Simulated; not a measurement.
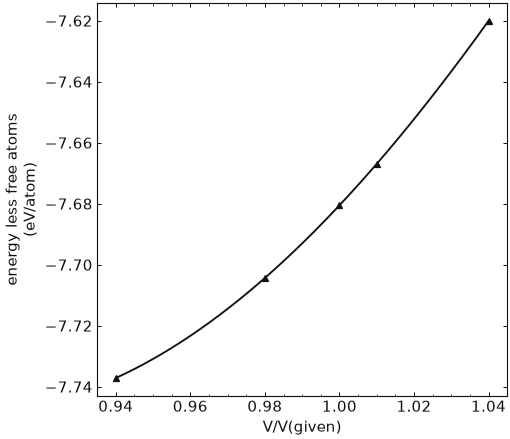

The picture above shows the energy less free atoms against V/V(given).

Method: periodic Kohn-Sham DFT of a crystal at fixed atoms, scaled to the stated factor times the given cell; pressure positive in compression, energy less spherical unpolarised free atoms. Level: PBEsol.

### For which of these solids was it computed?
A. Li, Fm-3m (No. 225), 21.4 Å³/atom
B. Hf, Im-3m (No. 229), 23.5 Å³/atom
C. ZrO₂, P4_2/nmc (No. 137), 11.2 Å³/atom
D. TaN, Fm-3m (No. 225), 10.3 Å³/atom

B, Hf: energy less free atoms from −7.7371 eV/atom to −7.6200 eV/atom. The others give: TaN, energy less free atoms from −10.5830 eV/atom to −10.5163 eV/atom, V0 10.47 Å³/atom, B0 354 GPa; ZrO₂, energy less free atoms from −9.5897 eV/atom to −9.5537 eV/atom; Li, energy less free atoms from −1.9713 eV/atom to −1.9626 eV/atom.

For Hf, limits of the calculation: no spin-orbit coupling on heavy atoms; the volumes run don't bracket the minimum of the energy, so any equilibrium value is extrapolated.

For Li, limits of the calculation: the volumes run don't bracket the minimum of the energy, so any equilibrium value is extrapolated.

For TaN, limits of the calculation: no spin-orbit coupling on heavy atoms.

For ZrO₂, limits of the calculation: shape and atomic fractions are frozen while scaling, which makes layered, chain and framework solids too stiff.

Timing: 21 timed runs behind this needed 1.3 to 48 s of wall time each (median 15 s), on 1 to 2 threads of Arm Neoverse V1 or Arm Neoverse V2. Launch command of the longest: `dft run input.yaml --threads 2 --pin off --max-ram 8192MiB --backend cpu --events-out ev --progress --plain --runs-dir out`. The hosts were shared, so the times are rough. The program was a development build.
